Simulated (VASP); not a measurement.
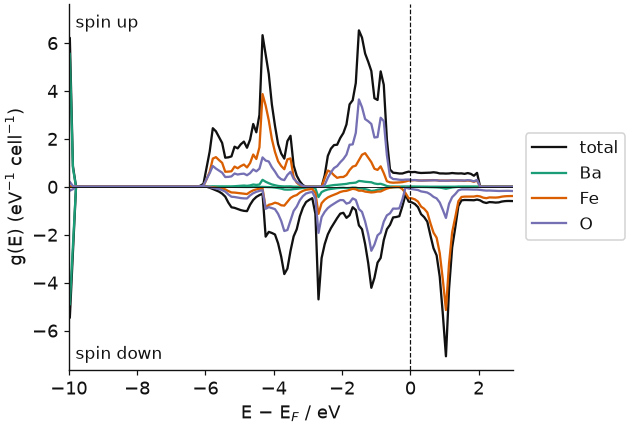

Density of states. Energies are counted from the Fermi level. The partial curves are projected inside the PAW spheres; the rest of the total lies in parts that aren't drawn and between the spheres. Spin-down states are drawn negative.

System: cubic perovskite-type BaFeO$_{3}$, space group Pm-3m, 5 atoms in the cell.

```cif
data_structure
_symmetry_space_group_name_H-M 'P 1'
_symmetry_Int_Tables_number 1
_cell_length_a 4.0200
_cell_length_b 4.0200
_cell_length_c 4.0200
_cell_angle_alpha 90.000
_cell_angle_beta 90.000
_cell_angle_gamma 90.000
_cell_volume 64.96
loop_
_atom_site_label
_atom_site_type_symbol
_atom_site_fract_x
_atom_site_fract_y
_atom_site_fract_z
_atom_site_occupancy
Ba1 Ba 0.00000 0.00000 0.00000 1
Fe1 Fe 0.50000 0.50000 0.50000 1
O1 O 0.50000 0.50000 0.00000 1
O2 O 0.00000 0.50000 0.50000 1
O3 O 0.50000 0.00000 0.50000 1
```

Method: PBE, VASP PAW PBE potentials, release 64 (Ba_sv, Fe, O), collinear spin, typed start, no spin-orbit coupling, 7×7×7 k mesh in the self-consistent step, 520 eV cutoff, Fermi-Dirac smearing of 0.03 eV (VASP).

### Metal or insulator, and how many states lie at the Fermi level?

It is a metal. The density of states at the Fermi level is about 1.3 per eV and cell (mean within 0.25 eV), or 0.25 per atom.

### What do the unequal spin channels mean for the moment?

The two spin channels differ: the cell has a net moment of 3.9 μB, with spin up in the majority.

### How spin-polarised are the states at the Fermi level?

At the Fermi level spin up gives about 0.6 and spin down about 0.66 states per eV, a polarisation (up − down)/(up + down) of about −0.1.

### What carries the states at the Fermi level?

By projected weight, the states within 0.3 eV of the Fermi level are Fe (59 %) and O (40 %).

The density of states was taken on a 11×11×11 mesh with the tetrahedron method. The run ends ferromagnetic, with 3.86 μB a cell. A cell with one magnetic atom can't hold antiferromagnetic order, which such compounds often take. Semilocal functionals often make such compounds metallic where correlation or magnetic order opens a gap, which also shifts bond lengths.

The VASP run behind this (5 atoms in its input) needed 96 s of wall time on one MPI rank of Intel Xeon 6975P-C (Granite Rapids). Launch command: `mpirun -np 1 vasp_std > vasp.out`. The host was shared with other jobs, which can slow a run.
